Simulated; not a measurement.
TiO: geometry relaxation

TiO (P6₃/mmc, 4 atoms in the cell), computed with DFT r2SCAN, scalar-relativistic, plane waves, PAW, no spin polarisation.

The structure derives from a Materials Project entry. It belongs to a series of runs on one base structure; here: volume × 1.03, shape and atoms relaxed. Figures and captions count atoms from 1; the log counts them from 0 in places.

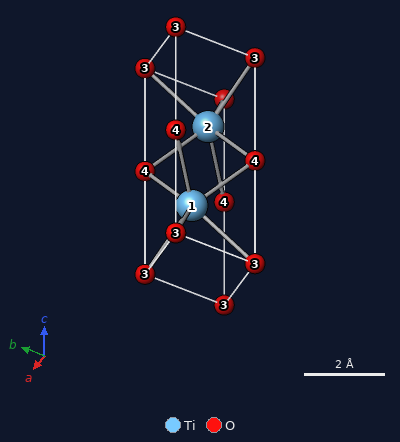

Fig. 1: The structure as given in the input (ball-and-stick view of the cell of the calculation, seen at an oblique angle; atoms are numbered from 1 in the order of the input). Near neighbours in the crystal (not all of them lie inside the picture): Ti has 6 O at 2.16 Å and 6 Ti at 2.85 Å; O has 6 Ti at 2.16 Å.

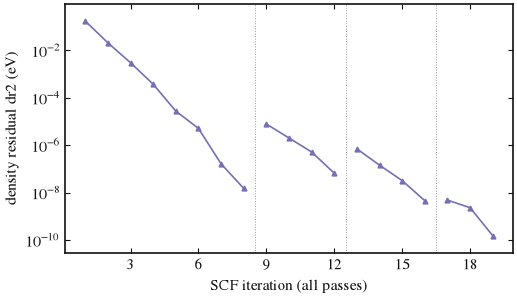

Fig. 2: Convergence of the self-consistent field: density residual dr2 against the SCF iteration. The dotted lines part the SCF passes of the relaxation: geometry steps, rejected trials and re-solves on a re-selected basis. The passes take 8, 4, 4 and 3 iterations.

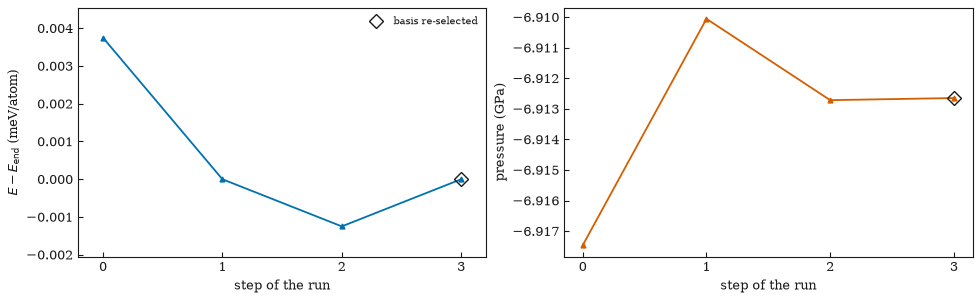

Fig. 3: Progress of the relaxation, step by step (the first geometry is step 0 here and step 1 in the log). The atoms keep their places relative to the cell (all moves are under 0.005 Å). The space group stays P6_3/mmc (No. 194). After 2 geometry steps the energy has fallen by next to nothing (0.0 meV per atom). All forces vanish by symmetry, so only the cell relaxes. Pressure: −6.92 GPa at the start and −6.91 GPa at the end. A last SCF at the same geometry on a re-selected plane-wave basis shifts the energy by +0.0 meV per atom. (Atoms are counted from 1 in the order of the input.)

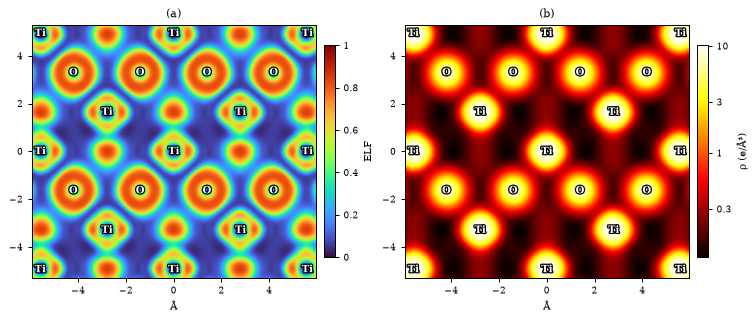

Fig. 4: (a) ELF; (b) valence charge density (pseudo) on the (110) plane of the conventional cell. Ti–O (2.16 Å): ρ at the midpoint is about 0.39 e/Å³; the ELF is about 0.10 at the midpoint (a polar contact without a shared pair, in a metal). Away from the nuclei the density in this plane falls to 0.11 e/Å³ at its lowest. The strong features right at Ti lie inside the PAW spheres (semicore, d or f shells) and say nothing about bonding. In a PAW calculation such maps are meaningful between the atoms, not at the nuclei.

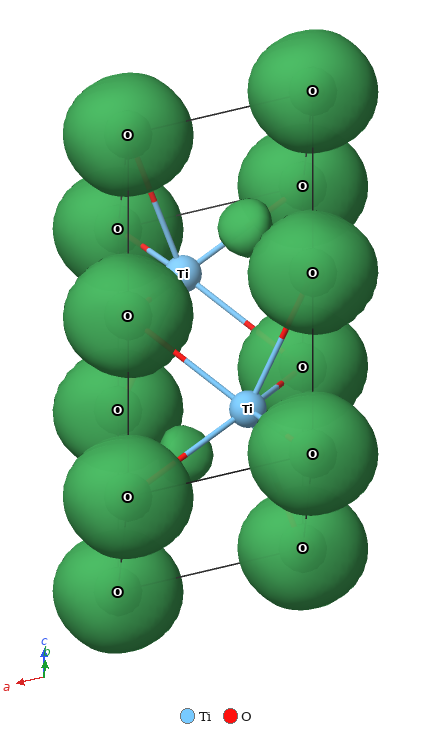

Fig. 5: Isosurface of the electron localisation function at 0.65 (green), seen at an oblique angle. Only the valence region is drawn (cores and ρ < 0.01 e/Å³ removed). Sticks mark near contacts. The outline is the cell set on symmetry axes. Along the contacts the grid gives the following. Ti–O (2.16 Å): the ELF is about 0.10 at the midpoint; no shared pair; the contact is polar. Ti–Ti (2.86 Å): the ELF is about 0.25 at the midpoint; no localised pair between them.

The input and output of the run follow.

Input:
```yaml
crystal:
  lattice:
    - [2.8543180042, 0.0, 0.0]
    - [-1.4271590021, 2.4719119021, 0.0]
    - [0.0, 0.0, 5.5960140874]
  atoms:
    - { symbol: Ti, position: [0.3333333333, 0.6666666667, 0.25] }
    - { symbol: Ti, position: [0.6666666667, 0.3333333333, 0.75] }
    - { symbol: O, position: [0.0, 0.0, 0.0] }
    - { symbol: O, position: [0.0, 0.0, 0.5] }
basis:
  ecutwfc: 500
kpoints:
  mp_grid: { grid: [18, 18, 8] }
hamiltonian:
  xc: r2scan
scf:
  occupations: { method: gaussian, width: 0.1 }
output:
  forces: true
  stress: true
  eigenvalues: true
  write_density: true
  write_potential: true
  elf: true
  volumetric_format: npy
relax:
  adjacent_minimum: "off"
  f_tol: 0.01
  max_steps: 30
  cell: { stress_tol: 0.1, fix: [volume] }
```

Command:
```bash
dft run input.yaml --threads 1 --pin off --max-ram 2560MiB --backend cpu --events-out ev --progress --plain --runs-dir out
```

The program's output:
```
Engine: dft, aarch64-unknown-linux-gnu
Pseudopotentials: kind: paw
Pseudopotential: Ti, paw, valence charge 12, recommended cutoff 500 eV (meta_gga), Ti.paw
Pseudopotential: O, paw, valence charge 6, recommended cutoff 500 eV (meta_gga), O.paw
Functional definition: r2SCAN
  parameter k0 = 0.174
  parameter k1 = 0.065
  parameter a1 = 4.9479
  exchange = r2scan_x(k0 = k0, k1 = k1, a1 = a1)
  correlation = r2scan_c
Crystal: 4 atoms, lattice volume = 39.483 Å³
Basis set: ecut = 500 eV, 1005 PW (Γ), exchange–correlation on 96×96×180 points (64 copies of the dense FFT grid, shifted against one another)
Bands: 22, of which v1, the nominal top of the filled ones, is band 18 counted from 1 (17 counted from 0)
Symmetry: 24 space group operations
Space group: P63/mmc (ITA 194), of the structure as read, at distance tolerance 3.4e-5 Å
k-points: 185 of 2592
Non-local potential: Ti, projectors of the file, l = 0: 3, l = 1: 2, l = 2: 3, l = 3: 1
Non-local potential: O, projectors of the file, l = 0: 2, l = 1: 2, l = 2: 1
PAW form: soft (Blöchl's): semilocal exchange-correlation on the pseudo side does not see the compensation charge
PAW frozen core: Ti, regenerated for the run's functional (the file was generated under x = pbe(κ = 0.804, μ = 0.2195149727645171), c = pbe(β = 0.06672455060314922))
PAW frozen core: O, regenerated for the run's functional (the file was generated under x = pbe(κ = 0.804, μ = 0.2195149727645171), c = pbe(β = 0.06672455060314922))
PAW one-centre angular grid: Ti, 590 points (default); XC on 160 Gauss nodes
PAW one-centre angular grid: O, 302 points (default); XC on 160 Gauss nodes
Initial density: superposition of atomic densities (neutral atoms: chi_scale 0, normalization atom), corrected by the library's trained network
Initial wavefunctions: pseudopotential atomic-orbital guess
Functional: x = r2scan, c = r2scan; τ floored in thin density (d = 2e-4 eV/Å³)
SCF iter   1: F=—  HF=-6151.227503 eV  |F-HF|=—  |Δ(HF+E_count)|=         —  Δρ=2.39e-2  dr2=1.72e-1  dr2_τ=1.94e-1  ethr=1.77e-3  ⟨swp⟩=4.6  Hψ=17448  notcnv=0
preconditioner: auto → Kerker (q_TF=auto, 2.687 Å⁻¹)  [metal: Δε(μ)=0.063 eV  Ē_g=10.884 eV  σ=0.100 eV  W_gap=0.33  n_scr=10 (ndim 8)  ℏωp=26.4 eV  f_vac=0.000  D(μ)=0.32/eV (n_scr^D=2)]
SCF iter   2: F=—  HF=-6151.470061 eV  |F-HF|=—  |Δ(HF+E_count)|=   2.43e-1  Δρ=1.09e-2  dr2=2.07e-2  dr2_τ=3.33e-3  ethr=4.77e-4  ⟨swp⟩=2.0  Hψ=8158  notcnv=0
SCF iter   3: F=—  HF=-6151.476840 eV  |F-HF|=—  |Δ(HF+E_count)|=   6.78e-3  Δρ=4.64e-3  dr2=3.01e-3  dr2_τ=4.07e-4  ethr=5.75e-5  ⟨swp⟩=2.2  Hψ=5485  notcnv=0
SCF iter   4: F=—  HF=-6151.479310 eV  |F-HF|=—  |Δ(HF+E_count)|=   2.47e-3  Δρ=1.11e-3  dr2=3.72e-4  dr2_τ=3.20e-5  ethr=8.37e-6  ⟨swp⟩=2.0  Hψ=5627  notcnv=0
SCF iter   5: F=—  HF=-6151.479358 eV  |F-HF|=—  |Δ(HF+E_count)|=   4.86e-5  Δρ=2.96e-4  dr2=2.74e-5  dr2_τ=4.30e-6  ethr=1.03e-6  ⟨swp⟩=2.0  Hψ=5922  notcnv=0
SCF iter   6: F=—  HF=-6151.479362 eV  |F-HF|=—  |Δ(HF+E_count)|=   3.93e-6  Δρ=1.14e-4  dr2=5.11e-6  dr2_τ=1.77e-7  ethr=7.61e-8  ⟨swp⟩=2.0  Hψ=5584  notcnv=0
SCF iter   7: F=—  HF=-6151.479362 eV  |F-HF|=—  |Δ(HF+E_count)|=   4.60e-7  Δρ=1.96e-5  dr2=1.63e-7  dr2_τ=3.99e-9  ethr=1.42e-8  ⟨swp⟩=2.0  Hψ=5560  notcnv=0
SCF iter   8: F=-6151.479362 eV  HF=-6151.479362 eV  |F-HF|=7.20e-9  |Δ(HF+E_count)|=   2.02e-8  Δρ=5.78e-6  dr2=1.50e-8  dr2_τ=6.53e-10  ethr=2.78e-10  ⟨swp⟩=7.7  Hψ=22571  notcnv=0
SCF 1 converged in 8 iterations: F = -6151.479362 eV  dr2 = 1.50e-8
  greatest PAW one-centre occupation: 1.003 electrons in one spin orbital (limit 2), on the Ti atom at site 1 (counted from 0), in its partial waves of l = 1
relax step   1: F+E_penalty+E_count = -6151.47936164 eV  Δ(F+E_penalty+E_count) = +0.000e0 eV  max|allowed force component| = 1.388e-17 eV/Å  Δτ_max = 0.0000 Å  P = -6.917 GPa  Ω = 39.483 Å³  fix = [volume]  reactions: volume -6.917 GPa  (8 SCF iters, dr2 threshold 1.00e-7 eV, accepted)
Initial density: handed on by an earlier stage of this run
Initial wavefunctions: those handed on with the density
iter 1 solved again at ethr=2.03e-8 eV; its pass at ethr=3.10e-3 eV (dr2=7.32e-6 eV) is discarded
SCF iter   1: F=—  HF=-6151.479362 eV  |F-HF|=—  |Δ(HF+E_count)|=         —  Δρ=1.71e-4  dr2=7.76e-6  dr2_τ=2.53e-5  ethr=2.03e-8  ⟨swp⟩=2.3  Hψ=24056  notcnv=0
preconditioner: auto → Kerker (q_TF=auto, 2.687 Å⁻¹)  [metal: Δε(μ)=0.063 eV  Ē_g=10.579 eV  σ=0.100 eV  W_gap=0.32  n_scr=10 (ndim 8)  ℏωp=26.4 eV  f_vac=0.000  D(μ)=0.30/eV (n_scr^D=2)]
SCF iter   2: F=—  HF=-6151.479377 eV  |F-HF|=—  |Δ(HF+E_count)|=   1.45e-5  Δρ=8.68e-5  dr2=2.01e-6  dr2_τ=1.69e-7  ethr=2.03e-8  ⟨swp⟩=2.0  Hψ=7035  notcnv=0
SCF iter   3: F=—  HF=-6151.479377 eV  |F-HF|=—  |Δ(HF+E_count)|=   4.61e-7  Δρ=3.94e-5  dr2=5.15e-7  dr2_τ=6.04e-8  ethr=5.59e-9  ⟨swp⟩=2.1  Hψ=5346  notcnv=0
SCF iter   4: F=-6151.479377 eV  HF=-6151.479377 eV  |F-HF|=4.77e-9  |Δ(HF+E_count)|=   1.16e-8  Δρ=1.16e-5  dr2=6.55e-8  dr2_τ=4.26e-9  ethr=2.35e-10  ⟨swp⟩=5.8  Hψ=23762  notcnv=0
SCF 2 converged in 4 iterations: F = -6151.479377 eV  dr2 = 6.55e-8
relax step   2: F+E_penalty+E_count = -6151.47937721 eV  Δ(F+E_penalty+E_count) = -1.557e-5 eV  max|allowed force component| = 8.095e-17 eV/Å  Δτ_max = 0.0000 Å  P = -6.910 GPa  Ω = 39.483 Å³  energy of the carried Pulay correction = +2.986e-6 eV  fix = [volume]  reactions: volume -6.910 GPa  (4 SCF iters, dr2 threshold 8.47e-8 eV, accepted)
iter 1 solved again at ethr=1.79e-9 eV; its pass at ethr=3.10e-3 eV (dr2=6.45e-7 eV) is discarded
SCF iter   1: F=—  HF=-6151.479380 eV  |F-HF|=—  |Δ(HF+E_count)|=         —  Δρ=5.72e-5  dr2=6.97e-7  dr2_τ=3.26e-6  ethr=1.79e-9  ⟨swp⟩=2.6  Hψ=24155  notcnv=0
preconditioner: auto → Kerker (q_TF=auto, 2.687 Å⁻¹)  [metal: Δε(μ)=0.063 eV  Ē_g=10.578 eV  σ=0.100 eV  W_gap=0.32  n_scr=10 (ndim 8)  ℏωp=26.4 eV  f_vac=0.000  D(μ)=0.29/eV (n_scr^D=2)]
SCF iter   2: F=—  HF=-6151.479382 eV  |F-HF|=—  |Δ(HF+E_count)|=   2.10e-6  Δρ=2.79e-5  dr2=1.43e-7  dr2_τ=2.05e-8  ethr=1.79e-9  ⟨swp⟩=2.0  Hψ=7046  notcnv=0
SCF iter   3: F=—  HF=-6151.479382 eV  |F-HF|=—  |Δ(HF+E_count)|=   5.77e-8  Δρ=1.12e-5  dr2=3.19e-8  dr2_τ=4.87e-9  ethr=3.98e-10  ⟨swp⟩=2.1  Hψ=5672  notcnv=0
SCF iter   4: F=-6151.479382 eV  HF=-6151.479382 eV  |F-HF|=2.50e-10  |Δ(HF+E_count)|=   5.58e-9  Δρ=3.40e-6  dr2=4.53e-9  dr2_τ=2.80e-10  ethr=7.19e-11  ⟨swp⟩=6.6  Hψ=20242  notcnv=0
SCF 3 converged in 4 iterations: F = -6151.479382 eV  dr2 = 4.53e-9
relax step   3: F+E_penalty+E_count = -6151.47938171 eV  Δ(F+E_penalty+E_count) = -4.500e-6 eV  max|allowed force component| = 1.434e-16 eV/Å  Δτ_max = 0.0000 Å  P = -6.913 GPa  Ω = 39.483 Å³  energy of the carried Pulay correction = +1.923e-6 eV  fix = [volume]  reactions: volume -6.913 GPa  (4 SCF iters, dr2 threshold 2.59e-8 eV, accepted)
Initial wavefunctions: pseudopotential atomic-orbital guess (no wavefunctions were taken with the density)
iter 1 solved again at ethr=1.27e-8 eV; its pass at ethr=3.10e-3 eV (dr2=4.57e-6 eV) is discarded
SCF iter   1: F=—  HF=-6151.479376 eV  |F-HF|=—  |Δ(HF+E_count)|=         —  Δρ=3.74e-6  dr2=4.82e-9  dr2_τ=1.77e-9  ethr=1.27e-8  ⟨swp⟩=3.6  Hψ=27031  notcnv=0
SCF iter   2: F=—  HF=-6151.479377 eV  |F-HF|=—  |Δ(HF+E_count)|=   3.59e-7  Δρ=2.40e-6  dr2=2.29e-9  dr2_τ=1.34e-10  ethr=1.34e-11  ⟨swp⟩=2.3  Hψ=6532  notcnv=0
SCF iter   3: F=-6151.479377 eV  HF=-6151.479377 eV  |F-HF|=3.73e-11  |Δ(HF+E_count)|=  3.37e-10  Δρ=6.90e-7  dr2=1.52e-10  dr2_τ=2.33e-11  ethr=1.00e-12  ⟨swp⟩=4.2  Hψ=20086  notcnv=0
SCF 4 converged in 3 iterations: F = -6151.479377 eV  dr2 = 1.52e-10
relax step   4: F+E_penalty+E_count = -6151.47937666 eV  Δ(F+E_penalty+E_count) = +5.055e-6 eV  max|allowed force component| = 1.527e-16 eV/Å  Δτ_max = 0.0000 Å  P = -6.913 GPa  Ω = 39.483 Å³  fix = [volume]  reactions: volume -6.913 GPa  stress off target by 1.96e-5 GPa on what of the cell is left free  SCF on the basis re-selected at this cell (its energy is not comparable with the rows above)  (3 SCF iters)
basis re-selected at this cell: Δ(F+E_penalty+E_count) = +5.055e-6 eV, ΔP = +0.000 GPa vs the last step (what re-selecting the basis moved, of the pressure what is left beyond the Pulay correction that the steps carried, after the strain that the cell walked since its last selection, with what the two solves' SCF thresholds leave and, on support functions, any second-order correction that the steps lacked; it is no measure of the basis error at this ecutwfc). This SCF's stress stands 1.96e-5 GPa from its target on what of the cell is left free (relax.cell.stress_tol is 1.00e-1 GPa) and its largest allowed force component is 1.53e-16 eV/Å (relax.f_tol is 1.00e-2 eV/Å): within both
SCF converged after 3 iterations
Free energy (F): -6151.479377 eV
Harris-Foulkes:  -6151.479377 eV  (|F-HF|=3.73e-11)
Internal energy: -6151.477907 eV  (E = F + TS)
E sigma→0 (E₀):  -6151.478642 eV
Entropy (-TS):   -0.001470 eV (-0.367 meV/atom)
Fermi energy:    16.755310 eV
--- Per-component energies (eV) ---
  E_band       = -241.865139
  E_kinetic    = 904.836418
  E_local      = -1823.605464  (includes V_loc(G=0)·N_el)
  E_nonlocal   = 110.549222
  E_hartree    = 725.494242
  E_xc         = -335.900610
  E_vxc        = -480.817575  (∫ρ·V_xc dr)
  E_paw        = -2434.414886  (= ΣΔE_a)
  E_vpaw       = -435.295388  (= ΣTr[D̂ρ^β])
  E_aug_tail   = 0.002187  (compensation charges beyond the density's cutoff)
  E_vtau       = 31.476602  (kinetic-family band-sum trace: ∫τ·v_τ [+ j·A + Jᵃ·Aᵃ] dr)
  E_ewald      = -3297.868220
  E_core_change = -0.570796  (= ΣΔE_core)
  E_smearing   = -0.001470  (= −TS)
  E_closure    = 0.000000  (closes the sum)
  Σ components = -6151.479377   (vs F -6151.479377, Δ=0.00e0)
--- Forces (eV/Å), atoms counted from 1 ---
  atom   1  Ti     0.00000000    -0.00000000    -0.00000000
  atom   2  Ti     0.00000000     0.00000000     0.00000000
  atom   3  O      0.00000000    -0.00000000     0.00000000
  atom   4  O      0.00000000    -0.00000000     0.00000000
  max |Σ_I F_I| component: 1.85e-17 eV/Å
--- Stress (GPa, compression-positive) ---
       -6.912656       0.000000      -0.000000
        0.000000      -6.912656      -0.000000
       -0.000000      -0.000000      -6.912627
  P = ⅓ Tr σ = -6.9126 GPa (-69.126 kbar)
--- Band table (eV; the first three rows and the last of 185) ---
  k-point 0: bands = ["-43.4404", "-43.4004", "-19.0862", "-18.6275", "-18.2674", "-18.2674", "-18.2558", "-18.2558", "-6.3348", "-5.1033", "7.1154", "10.7175", "10.7175", "11.1748", "11.1856", "11.1856", "14.6683", "16.6843", "16.6843", "16.7320", "17.9530", "17.9530"]
  k-point 1: bands = ["-43.4389", "-43.4019", "-19.0696", "-18.6459", "-18.2669", "-18.2669", "-18.2562", "-18.2562", "-6.2908", "-5.1540", "7.2300", "10.7304", "10.7304", "10.9100", "11.1616", "11.1616", "14.8601", "16.6961", "16.7521", "16.7521", "17.9746", "17.9746"]
  k-point 2: bands = ["-43.4346", "-43.4063", "-19.0218", "-18.6977", "-18.2657", "-18.2657", "-18.2575", "-18.2575", "-6.1646", "-5.2962", "7.5634", "10.2777", "10.7688", "10.7688", "11.0964", "11.0964", "15.2810", "16.5850", "16.9424", "16.9424", "17.9717", "17.9717"]
  k-point 184: bands = ["-43.2961", "-43.2961", "-18.7904", "-18.7904", "-18.7681", "-18.7681", "-18.5958", "-18.5958", "-5.0848", "-5.0848", "8.2277", "8.2277", "9.3437", "9.3437", "9.5769", "9.5769", "16.3484", "16.3484", "18.2888", "18.2888", "18.8682", "18.8682"]
--- Relaxed structure (3 steps of the walk, 3 accepted, 1 SCFs on fresh bases) ---
  F+E_penalty+E_count = -6151.47937666 eV   max|allowed force component| = 1.527e-16 eV/Å   (the final SCF, on the basis selected at the relaxed cell)
  cell:  # Å, volume = 39.4834 Å³
    - [2.855077435811181, 0.0, 0.0]
    - [-1.4275387179055905, 2.4725695891842174, 0.0]
    - [0.0, 0.0, 5.593037478228776]
  atoms:
    - { symbol: Ti, position: [0.3333333333333333, 0.6666666666666667, 0.25] }
    - { symbol: Ti, position: [0.6666666666666669, 0.3333333333333333, 0.75] }
    - { symbol: O, position: [1.1056749242171405e-34, 2.556506008418369e-35, 0.0] }
    - { symbol: O, position: [1.1117618432848032e-34, 2.6782443897716247e-35, 0.5] }
```

Trajectory as extended XYZ (Å, eV, eV/Å), 4 frames, from step=1 to step=4:
```
4
Lattice="2.8543 0.0000 0.0000 -1.4272 2.4719 0.0000 0.0000 0.0000 5.5960" Properties=species:S:1:pos:R:3:forces:R:3 step=1 energy=-6151.47936 pressure_GPa=-6.92
Ti    0.0000    1.6479    1.3990    0.0000   0.0000   0.0000
Ti    1.4272    0.8240    4.1970    0.0000   0.0000   0.0000
O     0.0000    0.0000    0.0000    0.0000   0.0000   0.0000
O     0.0000    0.0000    2.7980    0.0000   0.0000   0.0000
4
Lattice="2.8555 0.0000 0.0000 -1.4277 2.4729 0.0000 0.0000 0.0000 5.5914" Properties=species:S:1:pos:R:3:forces:R:3 step=2 energy=-6151.47938 pressure_GPa=-6.91
Ti    0.0000    1.6486    1.3978    0.0000   0.0000   0.0000
Ti    1.4277    0.8243    4.1935    0.0000   0.0000   0.0000
O     0.0000    0.0000    0.0000    0.0000   0.0000   0.0000
O     0.0000    0.0000    2.7957    0.0000   0.0000   0.0000
4
Lattice="2.8551 0.0000 0.0000 -1.4275 2.4726 0.0000 0.0000 0.0000 5.5930" Properties=species:S:1:pos:R:3:forces:R:3 step=3 energy=-6151.47938 pressure_GPa=-6.91
Ti    0.0000    1.6484    1.3983    0.0000   0.0000   0.0000
Ti    1.4275    0.8242    4.1948    0.0000   0.0000   0.0000
O     0.0000    0.0000    0.0000    0.0000   0.0000   0.0000
O     0.0000    0.0000    2.7965    0.0000   0.0000   0.0000
4
Lattice="2.8551 0.0000 0.0000 -1.4275 2.4726 0.0000 0.0000 0.0000 5.5930" Properties=species:S:1:pos:R:3:forces:R:3 step=4 energy=-6151.47938 pressure_GPa=-6.91
Ti    0.0000    1.6484    1.3983    0.0000   0.0000   0.0000
Ti    1.4275    0.8242    4.1948    0.0000   0.0000   0.0000
O     0.0000    0.0000    0.0000    0.0000   0.0000   0.0000
O     0.0000    0.0000    2.7965    0.0000   0.0000   0.0000
```

Summary:

| quantity | value |
| --- | --- |
| outcome | converged |
| space group (tolerance 0.01 Å) | P6₃/mmc (194) |
| electrons treated | 36 |
| free energy | −6151.4794 eV |
| Fermi energy | 16.755 eV |
| gap on the k-point mesh | none (metallic) |
| pressure | −6.91 GPa |
| final volume | 39.48 Å³ |
| largest force (length of the vector) at the end | under 0.001 eV/Å |
| final cell | a = 2.855 Å, b = 2.855 Å, c = 5.593 Å, α = 90.00°, β = 90.00°, γ = 120.00° |
| hardware | 1 thread of Arm Neoverse V1, 24 GiB of memory available, shared host |
| wall time | 78 s |
| peak memory | 0.57 GiB |

The cell is under a tension of 6.9 GPa at this level, so it is not at its volume of zero pressure.
